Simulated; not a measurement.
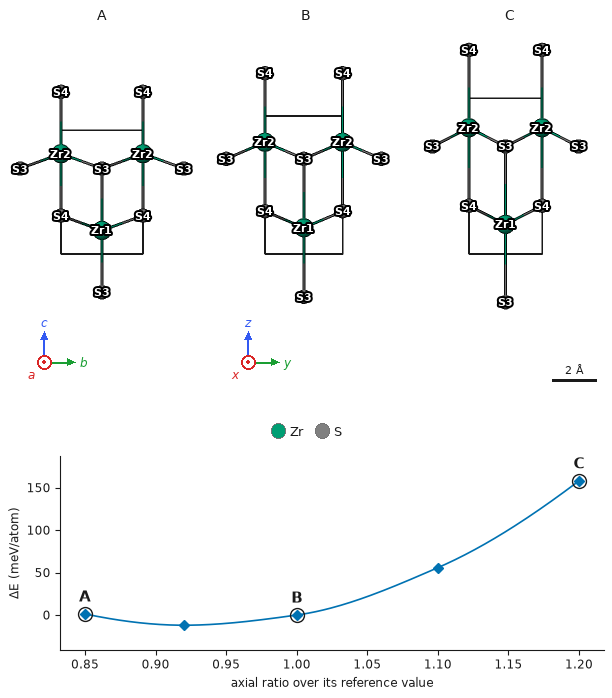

A crystal of ZrS (P4/nmm): the ratio of the cell's length along z to its lengths across, counted as 1 for the reference, is changed at fixed volume (a c/a path), with the atoms kept at their fractional coordinates. x, y and z are the Cartesian axes of the input. The lettered frames are marked on the plot. The picture is a ball-and-stick view of the cell of the calculation, repeated 2 × 1 × 1 with one cell outlined, seen along the a axis.

Computed with DFT PBE, scalar-relativistic, plane waves, PAW. Settings: plane-wave cutoff 420 eV; k-point mesh 16 × 16 × 8; occupations gaussian; smearing width 0.15 eV; no spin polarisation. Energies (free energies at the smearing named) are counted from the cell as listed in its source, which wasn't relaxed.

Describe the profile.

Of the computed points the lowest is at the relative ratio 0.92, −12.0 meV/atom. At the ends of the scan the energy is 1.3 meV/atom (0.85) and 158.1 meV/atom (1.20). The unrelaxed reference is under a pressure of −6.3 GPa. The distortion keeps the space group P4/nmm. At the relative ratio 1.20 the cell of the drawing goes a 3.550 → 3.341 Å, b 3.550 → 3.341 Å, c 6.310 → 7.126 Å.

Timing: 5 of the runs behind this (PBE single point; inputs of 4 atoms) needed 14 to 23 s of wall time each (median 14 s), on one thread (processor not recorded). Launch command: `dft run input.yaml --threads 1 --pin off --max-ram 1228MiB --backend cpu --events-out ev --progress --plain --runs-dir out`. The program was a development build.
